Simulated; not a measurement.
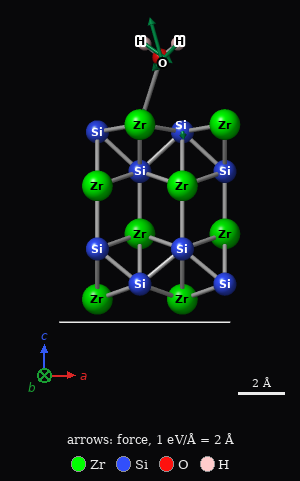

Starting geometry of a slab of composition Zr16Si16H2O (cut from the Cmcm phase) with the computed forces as green arrows. The picture is a ball-and-stick view of the cell of the calculation, outlined in the plane, without the vacuum (origin shifted), seen along the b axis.

Case: 1 H2O a cell, donor, over a bridge Zr-Si site. The slab is the (0 1 0) face of ZrSi with H2O on it. 16 atoms are held fixed.

The calculation used an electronic-structure code, DFT PBE+D3(BJ), scalar-relativistic, plane waves, PAW.

Input
```yaml
crystal:
  lattice:
    - [7.4615370604, 0.0, 0.0]
    - [0.0, 7.4450531745, 0.0]
    - [0.0, 0.0, 26.408256987]
  atoms:
    - { symbol: Zr, position: [0.375, 0.5, 0.3029355555] }
    - { symbol: Zr, position: [0.375, 0.0, 0.3029355555] }
    - { symbol: Zr, position: [0.875, 0.5, 0.3029355555] }
    - { symbol: Zr, position: [0.875, 0.0, 0.3029355555] }
    - { symbol: Si, position: [0.125, 0.25, 0.3280427587] }
    - { symbol: Si, position: [0.125, 0.75, 0.3280427587] }
    - { symbol: Si, position: [0.625, 0.25, 0.3280427587] }
    - { symbol: Si, position: [0.625, 0.75, 0.3280427587] }
    - { symbol: Si, position: [0.375, 0.75, 0.3865629892] }
    - { symbol: Si, position: [0.375, 0.25, 0.3865629892] }
    - { symbol: Si, position: [0.875, 0.75, 0.3865629892] }
    - { symbol: Si, position: [0.875, 0.25, 0.3865629892] }
    - { symbol: Zr, position: [0.125, 0.5, 0.4116701924] }
    - { symbol: Zr, position: [0.125, 0.0, 0.4116701924] }
    - { symbol: Zr, position: [0.625, 0.5, 0.4116701924] }
    - { symbol: Zr, position: [0.625, 0.0, 0.4116701924] }
    - { symbol: Zr, position: [0.375, 0.75, 0.491403114] }
    - { symbol: Zr, position: [0.375, 0.25, 0.491403114] }
    - { symbol: Zr, position: [0.875, 0.75, 0.491403114] }
    - { symbol: Zr, position: [0.875, 0.25, 0.491403114] }
    - { symbol: Si, position: [0.125, 0.5, 0.5153994652] }
    - { symbol: Si, position: [0.125, 0.0, 0.5153994652] }
    - { symbol: Si, position: [0.625, 0.5, 0.5153994652] }
    - { symbol: Si, position: [0.625, 0.0, 0.5153994652] }
    - { symbol: Si, position: [0.375, 0.0, 0.581188613] }
    - { symbol: Si, position: [0.375, 0.5, 0.581188613] }
    - { symbol: Si, position: [0.875, 0.0, 0.581188613] }
    - { symbol: Si, position: [0.875, 0.5, 0.581188613] }
    - { symbol: Zr, position: [0.125, 0.75, 0.5933404133] }
    - { symbol: Zr, position: [0.125, 0.25, 0.5933404133] }
    - { symbol: Zr, position: [0.625, 0.75, 0.5933404133] }
    - { symbol: Zr, position: [0.625, 0.25, 0.5933404133] }
    - { symbol: O, position: [0.75, 0.625, 0.7046692299] }
    - { symbol: H, position: [0.8468532562, 0.5844987904, 0.7276241717] }
    - { symbol: H, position: [0.6531467438, 0.6655012096, 0.7276241717] }
basis:
  ecutwfc: 420
kpoints:
  mp_grid: { grid: [3, 3, 1] }
hamiltonian:
  xc: pbe
  dispersion: d3bj
scf:
  occupations: { method: gaussian, width: 0.1 }
output:
  forces: true
  eigenvalues: true
  write_density: true
  write_potential: true
  elf: true
  volumetric_format: npy
relax:
  adjacent_minimum: "off"
  f_tol: 0.04
  max_steps: 100
  constraints: [{ sites: [0, 1, 2, 3, 4, 5, 6, 7, 8, 9, 10, 11, 12, 13, 14, 15] }]
efield:
  axis: 3
  dipole_correction: true
  ramp_width: 0.04
```

Launched with:
```bash
dft run input.yaml --threads 4 --pin off --max-ram 10240MiB --backend cpu --events-out ev --progress --plain --runs-dir out
```

What follows when this structure is relaxed?

It isn't relaxed: the largest force vector, on O33, is 0.93 eV/Å. The final displacements have little in common with the starting forces (cosine between the two patterns 0.28). The largest move is that of H35, 1.59 Å at 46° to the normal (−c side). By element the largest moves are H 1.59 Å, O 1.11 Å, Zr 0.12 Å, Si 0.08 Å. The cell stays as it was. Among the contacts that change: Zr31–O33 3.222 → 2.383 Å, Zr17–Zr31 3.275 → 3.370 Å, Si24–Zr31 2.775 → 2.866 Å, Si23–Zr31 2.775 → 2.856 Å. Among the angles between lasting bonds that change: Si25–Zr31–Si28 166.1° → 158.0°, Si23–Zr31–Si25 112.4° → 107.9°, Si25–Zr30–Si28 166.1° → 161.8°. After 17 accepted moves (18 points after the start) the energy has fallen by 0.683 eV per cell of the calculation. Largest force component left free by the constraints: 0.89 eV/Å at the start, 0.014 eV/Å at the end. The line search rejected the trial step at point 12 of the run, counted from 0. The forces were under the threshold at step 11 (counted from 0), but the run went on from there. The run took 12 min on 4 threads of Intel(R) Xeon(R) Platinum 8488C (Sapphire Rapids), on a shared host, peak memory 4.7 GiB.

Limits of the set-up: the periodic images lie only 7.4 Å apart, so the values are limited by the cell's size.
